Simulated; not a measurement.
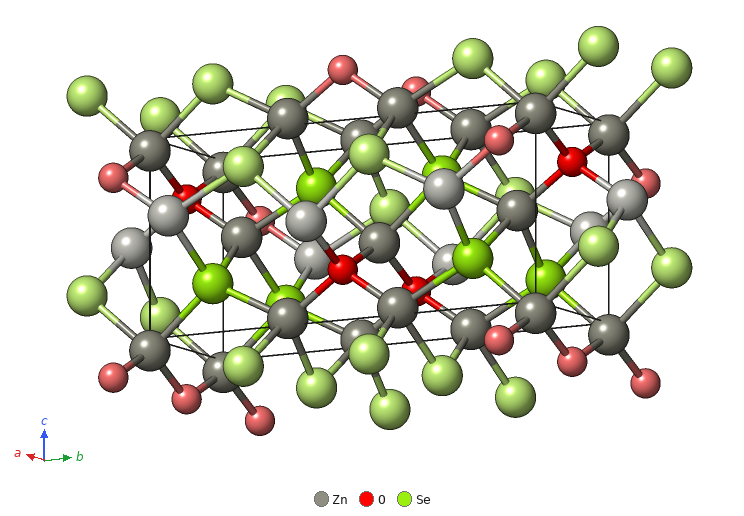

The crystal in a ball-and-stick representation, seen from a general direction. The frame is the conventional unit cell; atoms at its boundary are shown with their periodic copies. Atoms of adjacent cells appear where they bond to atoms in the box, in fainter colours.

Zn₃Se₂O, space group Imm2 (No. 44), a = 3.81 Å, b = 11.50 Å, c = 5.24 Å, α = 90.00°, β = 90.00°, γ = 90.00°.

Level of theory and settings: unnamed code, DFT PBE, scalar-relativistic, plane waves, PAW, an energy cutoff of 420 eV, k-points about 0.22 Å⁻¹ apart, Gaussian smearing of 0.02 eV, no spin polarisation.

Question: Is the electronic structure metallic or gapped?

Answer: A semiconductor at this level, with a gap of 0.15 eV on the k-mesh (the true edges may lie between mesh points, so the gap can be somewhat smaller).

Provenance: a structure listed in the Materials Project, with elements exchanged, so it need not be a known form of the compound. The geometry was optimised with the program, DFT PBE, scalar-relativistic, plane waves, PAW.

Run time: the PBE cell relaxation behind this (6 atoms in its input) took 3 min of wall time on one thread (processor not recorded). The program was a development build.
